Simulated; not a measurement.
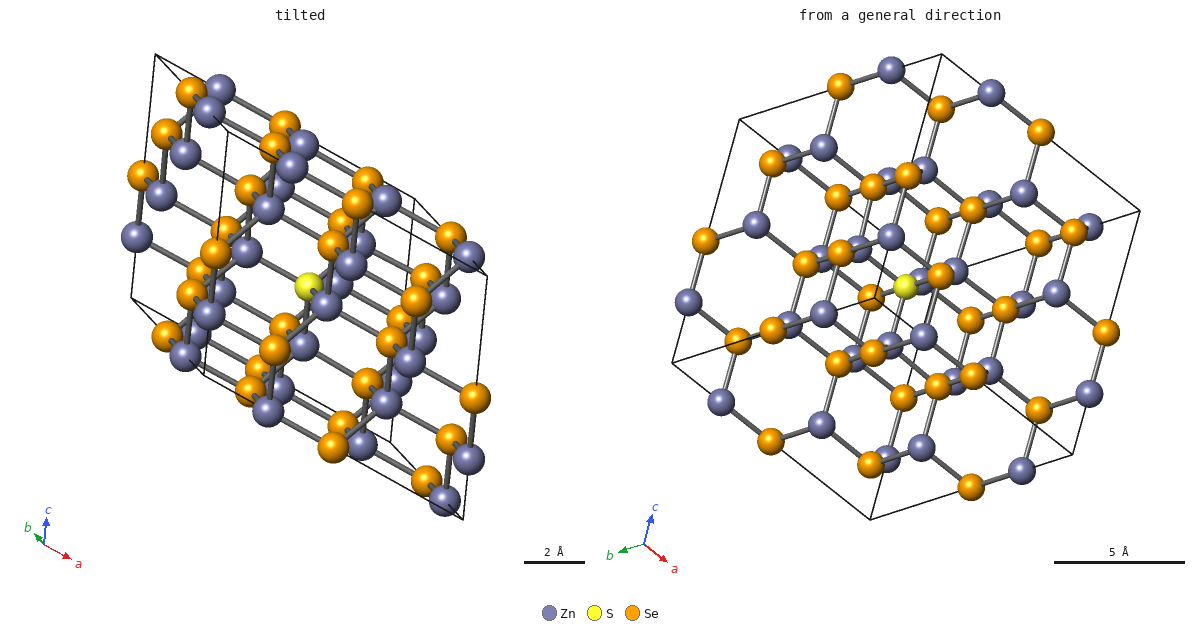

The image is a ball-and-stick drawing of a crystal, viewed slightly off an axis and from a general direction. The frame is the supercell; atoms at its boundary are shown with their periodic copies. The host is ZnSe, in a cell of 32 sites, and the cell is neutral.

**Where does the cell differ from the host, and how?**

Sulfur on a selenium site (a substitutional impurity). It is bonded to four Zn in a tetrahedral arrangement at about 2.4 Å.

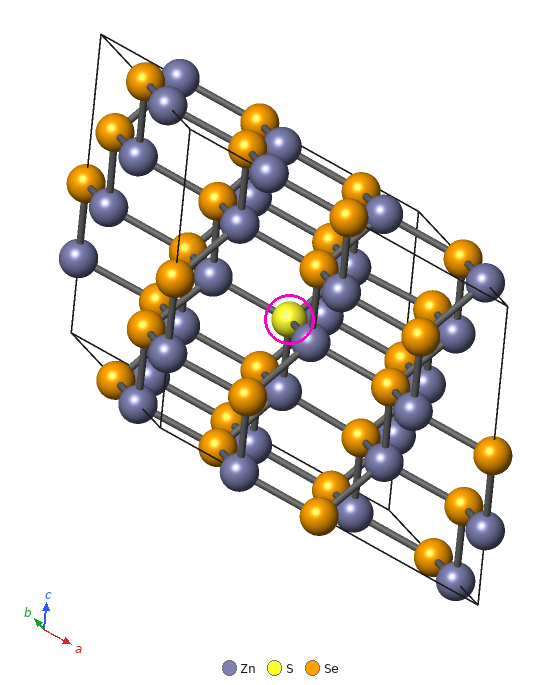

The same cell with a ring at the defect's site.

The atoms were relaxed in the host's cell with DFT PBE, scalar-relativistic, plane waves, PAW.

Cost: the PBE relaxation behind this (32 atoms in its input) needed 44 s of wall time on 8 threads of Arm Neoverse V1, with a peak memory of 2.3 GiB. The machine was shared with other jobs. The program was a development build.
